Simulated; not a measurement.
System: vacancy (removed Zn) in ZnS.

The given structure:
```xyz
6
Lattice="1.9231 1.1103 9.4493 -1.9231 1.1103 9.4493 0.0000 -2.2206 9.4493" Properties=species:S:1:pos:R:3 pbc="T T T"
Zn    0.0000    0.0000    0.0000
Zn    0.0000    0.0000    6.3017
Zn    0.0000    0.0000   12.6006
S     0.0000    0.0000    2.3623
S     0.0000    0.0000   14.9649
S     0.0000    0.0000    8.6574
```

How it was computed, with an electronic-structure code: charge states of a point defect in a periodic supercell, each relaxed, energies over the elements' standard states with the Fermi level at the host's valence band top, point-charge and potential alignment terms added, no band filling term, levels over that top; plane waves with PAW datasets; energies extrapolated to zero smearing. Level: PBE, allowed.

- host atoms in supercell: 30
- wave cutoff: 420 eV
- k mesh: 2×2×2
- occupations: Gaussian
- smearing width: 0.01 eV
- k shift: (0, 0, 0) (mesh steps)
- start displacement: 0.05 Å
- defect kind: vacancy
- removed element: Zn
- added element: none
- defect place: (1, 1, 1) (fraction of the host cell vector)
- host gap: 2.057 eV
- static dielectric xx yy zz: (9.14, 9.14, 9.55)

What does the calculation give for the formation energy of each charge state against the Fermi level?

The stable charge changes at 0.20 eV (0/−1) and 0.76 eV (−1/−2) above the valence band top. Of the charges run, the lowest is 0 at the valence band top, −2 at mid-gap and −2 at the conduction band bottom, 2.06 eV higher. With the Fermi level at mid-gap the formation energy is 2.9 eV against the elements' standard states.

| charge | formation energy with the Fermi level at the valence band top (eV) |
| --- | --- |
| 0 | 4.02 |
| −1 | 4.22 |
| −2 | 4.98 |

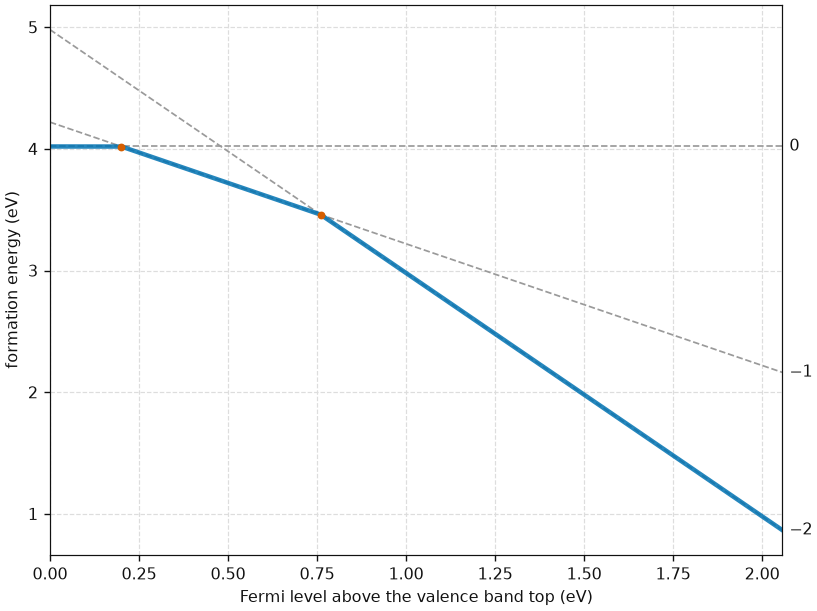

The thick line follows the lowest charge state; the axis spans the host's computed gap.

Caveats: charged cell in a neutralising background; coarse k mesh; fractional moment from partly filled bands; narrow smearing for a metal; random start near the defect, other minima possible; small supercell; starting moments lost.

Wall-clock times: PBE single point (30 atoms), 16 s; PBE relaxation (3 runs, 29 atoms), 2.4 to 3.5 min each. They ran on 4 threads of Arm Neoverse V2. Launch command: `dft run input.yaml --threads 4 --pin off --max-ram 10240MiB --backend cpu --events-out ev --progress --plain --runs-dir out`. Each time covers all that its run computed. The machines were shared, and the program was a development build.
